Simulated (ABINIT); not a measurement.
# AlP (F-43m) in ABINIT: a series of runs

Runs on AlP. Level: LDA. Tasks: relaxation of cell and atoms, single point.

All numbers are computed with ABINIT 10.8.3 (patched build); they aren't measurements. Logs are shortened: lines on timing, memory, paths and dates and some standing lists are left out, and cuts for length are marked. The log counts tension as positive stress, the text compression.

## Step 1: The crystal as given

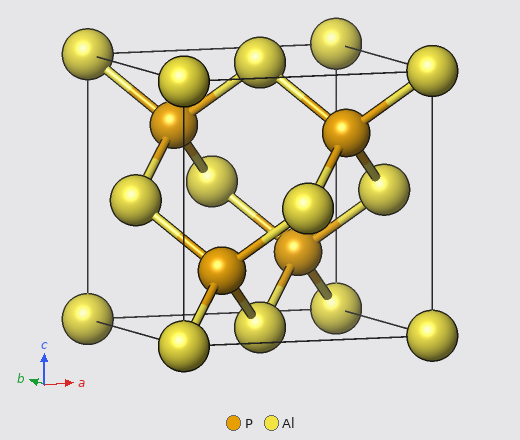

The structure, seen slightly off an axis (phosphorus amber, aluminium yellow).

## Step 2: Relaxation of cell and atoms, LDA

Contents of run.abi:

```
# Pseudopotentials
pp_dirpath "./"
pseudos "P.upf, Al.upf"

# Structure
acell 3*1.0 Angstrom
rprim
     0.0000000000     2.7255000000     2.7255000000
     2.7255000000     0.0000000000     2.7255000000
     2.7255000000     2.7255000000     0.0000000000
ntypat 2
znucl 15 13
natom 2
typat 1 2
chkprim 0
chksymtnons 0
tolsym 1.0e-6
xred
            3/4            3/4            3/4
            0.0            0.0            0.0

# Plane-wave basis
ecut 24.0
ecutsm 0.5

# k points
kptopt 1
ngkpt 6 6 6
nshiftk 1
shiftk 0.0 0.0 0.0

# Exchange and correlation
ixc 7

# Bands and occupations
nband 8
occopt 3
tsmear 0.05 eV

# SCF cycle
nstep 80
tolvrs 1.0e-12

# Output
iomode 3
prteig 0
prtebands 0
prtwf 0
prtden 0

# Relaxation
ionmov 2
optcell 2
ntime 50
tolmxf 2.0e-5
dilatmx 1.08
```

Potentials or basis: PseudoDojo NC SR LDA v0.4.1 standard.

Command:

```
abinit run.abi > log 2>&1
```

run.abo:

```text
.Version 10.8.3 of ABINIT
 Symmetries : space group F-4 3 m (#216); Bravais cF (face-center cubic)
================================================================================
 Values of the parameters that define the memory need of the present run
     intxc =       0    ionmov =       2      iscf =       7    lmnmax =       6
     lnmax =       6     mgfft =      36  mpssoang =       3    mqgrid =    3001
     natom =       2  nloc_mem =       1    nspden =       1   nspinor =       1
    nsppol =       1      nsym =      24    n1xccc =    2501    ntypat =       2
    occopt =       3   xclevel =       1
       mpw =        1952          nfft =       46656          nkpt =          16
================================================================================
================================================================================

--------------------------------------------------------------------------------
------------- Echo of variables that govern the present computation ------------
--------------------------------------------------------------------------------
 -outvars: echo values of preprocessed input variables --------
            acell      1.8897261259E+00  1.8897261259E+00  1.8897261259E+00 Bohr
              amu      3.09737620E+01  2.69815390E+01
          chkprim           0
      chksymtnons           0
          dilatmx      1.08000000E+00
             ecut      2.40000000E+01 Hartree
           ecutsm      5.00000000E-01 Hartree
           ionmov           2
              ixc           7
         kptrlatt        6    0    0      0    6    0      0    0    6
          kptrlen      4.37030052E+01
            natom           2
            nband           8
            ngfft          36      36      36
             nkpt          16
            nstep          80
             nsym          24
            ntime          50
           ntypat           2
           occopt           3
          optcell           2
           prtden           0
        prtebands           0
           prteig           0
            prtwf           0
            rprim      0.0000000000E+00  2.7255000000E+00  2.7255000000E+00
                       2.7255000000E+00  0.0000000000E+00  2.7255000000E+00
                       2.7255000000E+00  2.7255000000E+00  0.0000000000E+00
          spgroup         216
           tolmxf      2.00000000E-05
           tolsym      1.00000000E-06
           tolvrs      1.00000000E-12
           tsmear      1.83746611E-03 Hartree
            typat      1  2
           xangst      4.0882500000E+00  4.0882500000E+00  4.0882500000E+00
                       0.0000000000E+00  0.0000000000E+00  0.0000000000E+00
            xcart      7.7256728342E+00  7.7256728342E+00  7.7256728342E+00
                       0.0000000000E+00  0.0000000000E+00  0.0000000000E+00
             xred      7.5000000000E-01  7.5000000000E-01  7.5000000000E-01
                       0.0000000000E+00  0.0000000000E+00  0.0000000000E+00
            znucl       15.00000   13.00000

================================================================================

 chkinp: Checking input parameters for consistency.

================================================================================
== DATASET  1 ==================================================================

--- !DatasetInfo
iteration_state: {dtset: 1, }
dimensions: {natom: 2, nkpt: 16, mband: 8, nsppol: 1, nspinor: 1, nspden: 1, mpw: 1952, }
cutoff_energies: {ecut:  24.0, pawecutdg:  -1.0, }
electrons: {nelect:   8.00000000E+00, charge:   0.00000000E+00, occopt:   3.00000000E+00, tsmear:   1.83746611E-03, }
meta: {optdriver: 0, ionmov: 2, optcell: 2, iscf: 7, paral_kgb: 0, }
...

 Exchange-correlation functional for the present dataset will be:
  LDA: Perdew-Wang 92 LSD fit to Ceperley-Alder data - ixc=7
  J.P.Perdew and Y.Wang, PRB 45, 13244 (1992)

 Real(R)+Recip(G) space primitive vectors, cartesian coordinates (Bohr,Bohr^-1):
 R(1)=  0.0000000  5.1504486  5.1504486  G(1)= -0.0970789  0.0970789  0.0970789
 R(2)=  5.1504486  0.0000000  5.1504486  G(2)=  0.0970789 -0.0970789  0.0970789
 R(3)=  5.1504486  5.1504486  0.0000000  G(3)=  0.0970789  0.0970789 -0.0970789
 Unit cell volume ucvol=  2.7325314E+02 bohr^3
 Angles (23,13,12)=  6.00000000E+01  6.00000000E+01  6.00000000E+01 degrees

 getcut: wavevector=  0.0000  0.0000  0.0000  ngfft=  36  36  36
         ecut(hartree)=     27.994   => boxcut(ratio)=   2.07514

--- Pseudopotential description ------------------------------------------------
- pspini: atom type   1  psp file is ./P.upf
  15.00000   5.00000  180309                  znucl, zion, pspdat
12 -1012 2 -1 1298                            pspcod,pspxc,lmax,lloc,mmax
     nproj     2     2     2

- pspini: atom type   2  psp file is ./Al.upf
  13.00000   3.00000  180309                  znucl, zion, pspdat
12 -1012 2 -1 1854                            pspcod,pspxc,lmax,lloc,mmax
     nproj     2     2     2

   6.08481930E+01                                ecore*ucvol(ha*bohr**3)
--------------------------------------------------------------------------------

================================================================================

=== [ionmov= 2] Broyden-Fletcher-Goldfarb-Shanno method (forces)
================================================================================

--- Iteration: ( 1/50) Internal Cycle: (1/1)
--------------------------------------------------------------------------------

---SELF-CONSISTENT-FIELD CONVERGENCE--------------------------------------------

--- !BeginCycle
iteration_state: {dtset: 1, itime: 1, icycle: 1, }
solver: {iscf: 7, nstep: 80, nline: 4, wfoptalg: 0, }
tolerances: {tolvrs: 1.00E-12, }
...

     iter   Etot(hartree)      deltaE(h)  residm     vres2
 ETOT  1  -9.3428579808319    -9.343E+00 4.968E-02 6.943E+01
 ETOT  2  -9.3610289000485    -1.817E-02 2.398E-03 4.051E+00
 ETOT  3  -9.3618146275165    -7.857E-04 1.347E-03 6.600E-02
 ETOT  4  -9.3618204997011    -5.872E-06 1.205E-04 1.909E-03
 ETOT  5  -9.3618206415174    -1.418E-07 6.762E-05 1.530E-05
 ETOT  6  -9.3618206427764    -1.259E-09 6.305E-06 6.556E-07
 ETOT  7  -9.3618206428165    -4.020E-11 3.831E-06 7.368E-09
 ETOT  8  -9.3618206428175    -9.805E-13 3.692E-07 1.033E-10
 ETOT  9  -9.3618206428175     1.421E-14 2.321E-07 4.153E-13
[... 338 lines left out ...]
 Gradient of E wrt nuclear positions in reduced coordinates (gred)
  0.00000000000000E+00  0.00000000000000E+00  0.00000000000000E+00
  0.00000000000000E+00  0.00000000000000E+00  0.00000000000000E+00
 Scale of Primitive Cell (acell) [bohr]
  7.25235936251001E+00  7.25235936251001E+00  7.25235936251001E+00
 Real space primitive translations (rprimd) [bohr]
  0.00000000000000E+00  5.12819248483258E+00  5.12819248483258E+00
  5.12819248483258E+00  0.00000000000000E+00  5.12819248483258E+00
  5.12819248483258E+00  5.12819248483258E+00  0.00000000000000E+00
 Unitary Cell Volume (ucvol) [Bohr^3]=  2.69726085374411E+02
 Angles (23,13,12)= [degrees]
  6.00000000000000E+01  6.00000000000000E+01  6.00000000000000E+01
 Lengths [Bohr]
  7.25235936251001E+00  7.25235936251001E+00  7.25235936251001E+00
 Stress tensor in cartesian coordinates (strten) [Ha/bohr^3]
  5.94132143710933E-09  0.00000000000000E+00  0.00000000000000E+00
  0.00000000000000E+00  5.94132143689249E-09  0.00000000000000E+00
  0.00000000000000E+00  0.00000000000000E+00  5.94132143732617E-09
 Total energy (etotal) [Ha]= -9.36188937249416E+00

 Difference of energy with previous step (new-old):
           Absolute (Ha)=-1.02210E-08
           Relative     =-1.09177E-09

 At Broyd/MD step   4, gradients are converged :
  max grad (force/stress) = 5.9413E-07 < tolmxf= 2.0000E-05 ha/bohr (free atoms)

================================================================================

 ----iterations are completed or convergence reached----

 Mean square residual over all n,k,spin=   94.028E-16; max=  66.056E-14
 reduced coordinates (array xred) for    2 atoms
       0.750000000000      0.750000000000      0.750000000000
       0.000000000000      0.000000000000      0.000000000000
 rms dE/dt=  0.0000E+00; max dE/dt=  0.0000E+00; dE/dt below (all hartree)
    1       0.000000000000      0.000000000000      0.000000000000
    2       0.000000000000      0.000000000000      0.000000000000

 cartesian coordinates (angstrom) at end:
    1      4.07058389138461     4.07058389138461     4.07058389138461
    2      0.00000000000000     0.00000000000000     0.00000000000000

 cartesian forces (hartree/bohr) at end:
    1     -0.00000000000000    -0.00000000000000    -0.00000000000000
    2     -0.00000000000000    -0.00000000000000    -0.00000000000000
 frms,max,avg= 0.0000000E+00 0.0000000E+00   0.000E+00  0.000E+00  0.000E+00 h/b

 cartesian forces (eV/Angstrom) at end:
    1     -0.00000000000000    -0.00000000000000    -0.00000000000000
    2     -0.00000000000000    -0.00000000000000    -0.00000000000000
 frms,max,avg= 0.0000000E+00 0.0000000E+00   0.000E+00  0.000E+00  0.000E+00 e/A
 length scales=  7.252359362510  7.252359362510  7.252359362510 bohr
              =  3.837783297316  3.837783297316  3.837783297316 angstroms
 Fermi (or HOMO) energy (hartree) =   0.18216   Average Vxc (hartree)=  -0.34238
 Eigenvalues (hartree) for nkpt=  16  k points:
 kpt#   1, nband=  8, wtk=  0.00463, kpt=  0.0000  0.0000  0.0000 (reduced coord)
  -0.27084    0.15610    0.15610    0.15610    0.27518    0.32136    0.32136    0.32136
      occupation numbers for kpt#   1
   2.00000    2.00000    2.00000    2.00000    0.00000    0.00000    0.00000    0.00000
 prteigrs : prtvol=0 or 1, do not print more k-points.

--- !EnergyTerms
iteration_state     : {dtset: 1, itime: 4, icycle: 1, }
comment             : Components of total free energy in Hartree
kinetic             :  3.41971558848992E+00
hartree             :  9.05532520289123E-01
xc                  : -3.18028607232104E+00
Ewald energy        : -8.77226187164971E+00
psp_core            :  2.25592541126955E-01
local_psp           : -3.46867233254251E+00
non_local_psp       :  1.50849025523951E+00
internal            : -9.36188937136775E+00
'-kT*entropy'       : -1.12640861967080E-09
total_energy        : -9.36188937249416E+00
total_energy_eV     : -2.54749987707083E+02
band_energy         : -7.61772920497070E-02
...

 Cartesian components of stress tensor (hartree/bohr^3)
  sigma(1 1)=  5.94132144E-09  sigma(3 2)=  0.00000000E+00
  sigma(2 2)=  5.94132144E-09  sigma(3 1)=  0.00000000E+00
  sigma(3 3)=  5.94132144E-09  sigma(2 1)=  0.00000000E+00

-Cartesian components of stress tensor (GPa)         [Pressure= -1.7480E-04 GPa]
- sigma(1 1)=  1.74799712E-04  sigma(3 2)=  0.00000000E+00
- sigma(2 2)=  1.74799712E-04  sigma(3 1)=  0.00000000E+00
- sigma(3 3)=  1.74799712E-04  sigma(2 1)=  0.00000000E+00

== END DATASET(S) ==============================================================
================================================================================

 -outvars: echo values of variables after computation  --------
            acell      7.2523593625E+00  7.2523593625E+00  7.2523593625E+00 Bohr
           etotal     -9.3618893725E+00
            fcart     -0.0000000000E+00 -0.0000000000E+00 -0.0000000000E+00
                      -0.0000000000E+00 -0.0000000000E+00 -0.0000000000E+00
            rprim      0.0000000000E+00  7.0710678119E-01  7.0710678119E-01
                       7.0710678119E-01  0.0000000000E+00  7.0710678119E-01
                       7.0710678119E-01  7.0710678119E-01  0.0000000000E+00
           strten      5.9413214371E-09  5.9413214369E-09  5.9413214373E-09
                       0.0000000000E+00  0.0000000000E+00  0.0000000000E+00
           xangst      4.0705838914E+00  4.0705838914E+00  4.0705838914E+00
                       0.0000000000E+00  0.0000000000E+00  0.0000000000E+00
             xred      7.5000000000E-01  7.5000000000E-01  7.5000000000E-01
                       0.0000000000E+00  0.0000000000E+00  0.0000000000E+00
 Calculation completed.
```

Wall time 38 s (1 thread of Intel Xeon at 2.70GHz, shared host); peak memory 0.07 GiB.

What came out:

```yaml
Free_energy: -254.7500 eV
Relaxed_volume: 19.98 Å³/atom
Relaxed_cell: a = 3.838 Å, b = 3.838 Å, c = 3.838 Å, α = 60.00°, β = 60.00°, γ = 60.00°
Space_group_after_relaxing: F-43m (No. 216)
Energy_gained_by_relaxing: 0.9 meV/atom
Ionic_steps: 4
Pressure_after_relaxing: 0.0 GPa
Band_gap_on_the_k_mesh: 1.42 eV, indirect (least direct gap 3.24 eV)
```

Step by step:
```
step  energy change (eV)  largest force (eV/Å)  pressure (GPa)  volume (Å³)
   1              0.0000                0.0000           -1.13        40.49
   2             -0.0009                0.0000           -0.84        40.35
   3             -0.0019                0.0000            0.01        39.96
   4             -0.0019                0.0000            0.00        39.97
```

Final structure:
```xyz
2
Lattice="0.0000 2.7137 2.7137 2.7137 0.0000 2.7137 2.7137 2.7137 0.0000" Properties=species:S:1:pos:R:3 pbc="T T T"
P     4.0706    4.0706    4.0706
Al    0.0000    0.0000    0.0000
```

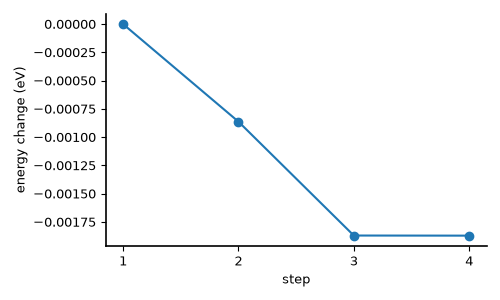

Energy along the run.

(Part 1 of 2 ends here.)
